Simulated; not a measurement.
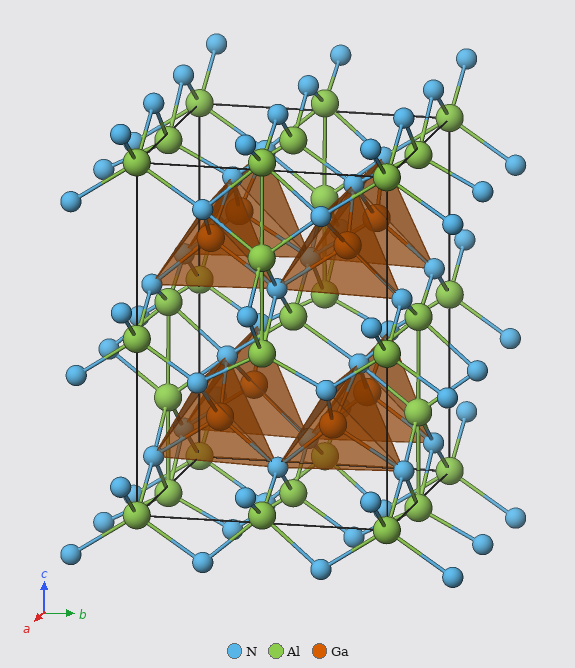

Crystal structure, polyhedral style, seen slightly off an axis. The drawn cell (a repeat of the simulation cell) is drawn as a box. Some atoms of the next cells are drawn as well.

Cell: a = 6.337 Å, b = 6.337 Å, c = 8.926 Å, α = 90.00°, β = 90.00°, γ = 90.00°.

Sticks join Al–Al up to 2.57 Å, Al–N up to 2.34 Å, Ga–N up to 2.49 Å (cut-off distances).

The composition is Al₅Ga₄N₈.

Question: What is the coordination of Ga?

Answer: Four N in a distorted tetrahedral arrangement at about 1.9 to 2.1 Å. Some metal-metal contacts may not be counted.

Question: How do the bonded atoms link up through the crystal?

Answer: The bonds build a three-dimensional framework.

Question: What shapes are drawn, and how do they link up?

Answer: The polyhedra are GaN4 tetrahedra; they share corners.

Provenance: a structure listed in the Materials Project, repeated into a supercell with a point defect put in. Later steps of the study changed the cell or its atoms. The atoms were relaxed in a fixed cell with DFT PBE, scalar-relativistic, plane waves, PAW.

Cost: a run of the PBE relaxation behind this (17 atoms in its input) took 5.5 min (wall time) on 4 threads of virtual AMD Turin (Zen 5), with a peak memory of 1.3 GiB. Command: `dft run input.yaml --threads 4 --pin off --max-ram 10240MiB --backend cpu --events-out ev --progress --plain --runs-dir out`. The host was shared, and the program was a development build.
